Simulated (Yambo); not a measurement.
System: rocksalt MgTe, space group Fm-3m (No. 225), 2 atoms in the primitive cell; cubic a = 5.945 Å. Starting point: PBEsol, PseudoDojo 0.4 SR PBEsol stringent, no spin polarisation, no spin-orbit coupling, 4×4×4 k mesh, 1225 eV cutoff, fixed occupations (Yambo 5.3.0). Many-body step: HF with cutoff of exchange and Vxc 90 Ry.

In PBEsol the smallest gap over these k points is 0.44 eV, with direct gaps of 2.12 eV at Γ and 2.26 eV at X.

> What does HF give?

Over the k points that were corrected, the smallest gap goes from 0.44 eV in PBEsol (Γ to X) to 5.57 eV in HF (Γ to X), a change of +5.13 eV (+1174 %). Counted from the valence top, the lowest empty level moves by +6.02 eV at Γ and +5.13 eV at X: a spread of 0.89 eV on a mean of 5.58 eV, so one scissor shift doesn't describe this level. Only two empty levels a point were corrected, so a higher one could drop under them. The top filled level also moves against the valence top, by −0.72 eV at X.

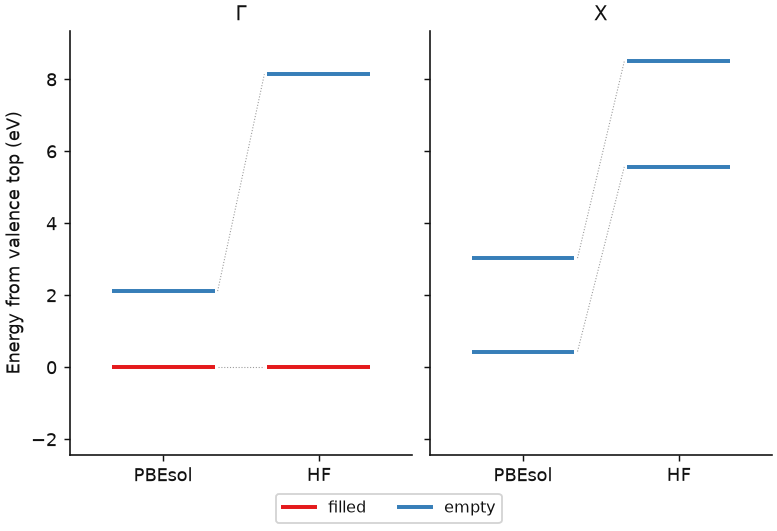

Levels at Γ and X in PBEsol and in HF, each set counted from its own valence top. Only the states that were corrected are drawn, so degenerate partners can be missing.

| k point | PBEsol direct gap (eV) | HF direct gap (eV) |
| --- | --- | --- |
| Γ | 2.12 | 8.14 |
| X | 2.26 | 8.11 |

Hartree-Fock has no screening and overstates gaps by far. The k mesh is coarse (spacing up to 0.46 Å⁻¹), so the values aren't converged. Spin-orbit coupling is left out, which matters for Te. The usual form of MgTe is wurtzite or NiAs-type.

The Yambo run behind this (2 atoms in its input) took 3.2 s of wall time on one thread of Arm Neoverse V2. The host was shared with other jobs, which can slow a run. The ground-state run before it isn't counted.
